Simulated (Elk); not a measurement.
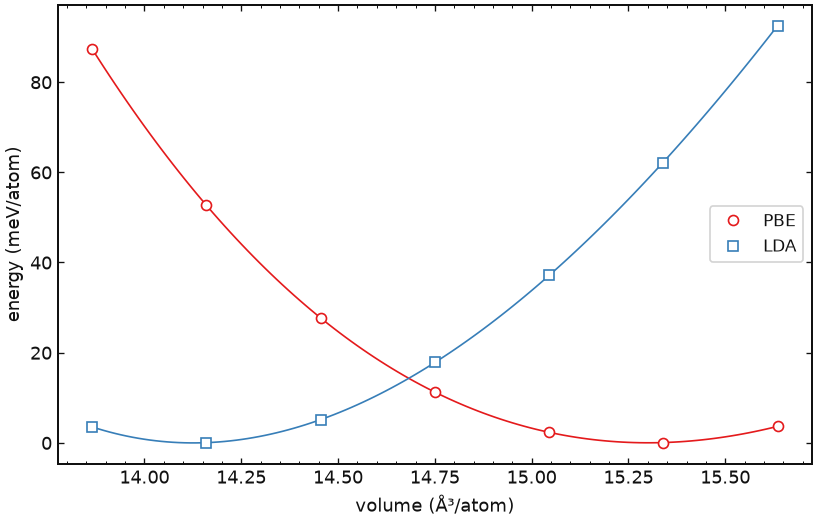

Plotted: energy against volume, with one curve for each functional, for Pd (space group Fm-3m).

Computed with Elk 11.2.3 (patched build): all-electron LAPW DFT, no spin polarisation; energies at scaled volumes of the given cell, shape and fractions fixed, counted from the fit's minimum, third-order Birch-Murnaghan fit. All runs: no spin polarisation.

```tsv
setting	value
k mesh	12×12×12
occupations	Fermi–Dirac
smearing width	0.05 eV
potentials	APW+lo converged
```

The numbers behind the figure:

PBE:
| volume (Å³/atom) | energy (meV/atom) |
| --- | --- |
| 13.865 | 87.35 |
| 14.160 | 52.66 |
| 14.455 | 27.72 |
| 14.750 | 11.23 |
| 15.045 | 2.36 |
| 15.340 | 0.02 |
| 15.635 | 3.65 |

LDA:
| volume (Å³/atom) | energy (meV/atom) |
| --- | --- |
| 13.865 | 3.58 |
| 14.160 | 0.01 |
| 14.455 | 5.16 |
| 14.750 | 17.83 |
| 15.045 | 37.19 |
| 15.340 | 62.12 |
| 15.635 | 92.51 |

Wall-clock times: LDA equation of state, 54 s on 4 threads of Intel Xeon Platinum 8488C (Sapphire Rapids); PBE single point, 66 s on 4 threads of Arm Neoverse V2. Launch command: `OMP_NUM_THREADS=4 elk`. The times give a sense of scale, and aren't a controlled comparison. The hosts were shared, so the times are rough.
